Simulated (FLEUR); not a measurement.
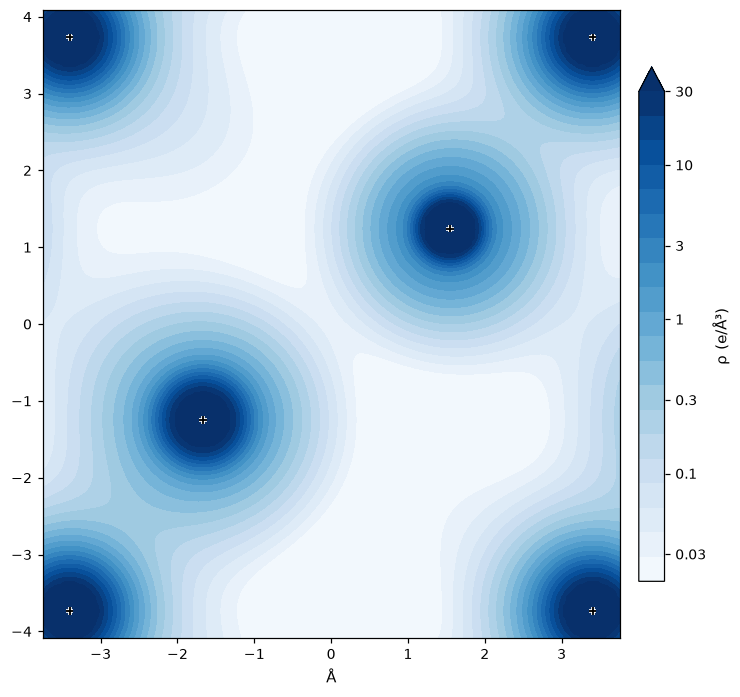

The electron density on a plane through atoms (crosses mark nuclei in the plane).

Method: Kohn-Sham DFT of a periodic cell, PBEsol, all-electron (FLEUR MaX-R8.1 (later development tree)).

Candidates:
A. BiTeBr, a = 4.31 Å, b = 4.31 Å, c = 6.81 Å, α = 90.00°, β = 90.00°, γ = 120.00°. Space group P3m1; a cell that goes back to a database of computed crystals (as listed there, or changed since), not necessarily the ambient phase.
B. Si2W, a = 3.21 Å, b = 3.21 Å, c = 7.83 Å, α = 90.00°, β = 90.00°, γ = 90.00°. Space group I4/mmm.
C. In2Au, a = 6.50 Å, b = 6.50 Å, c = 6.50 Å, α = 90.00°, β = 90.00°, γ = 90.00°. Space group Fm-3m.

Question: Which system is this?

Answer: Candidate A: BiTeBr on the (110) plane of the conventional cell, which holds Bi, Te and Br. Bi–Te (3.03 Å): the density is about 0.31 e/Å³ at the midpoint. Bi–Br (3.11 Å): ρ is about 0.2 e/Å³ halfway.

Timing: 3 timed runs behind this (inputs of 3 atoms) took 53 s to 5.1 min of wall time each, on 1 to 4 threads or MPI ranks of various Arm Neoverse and Intel Xeon processors. The hosts were shared, so the times are rough.
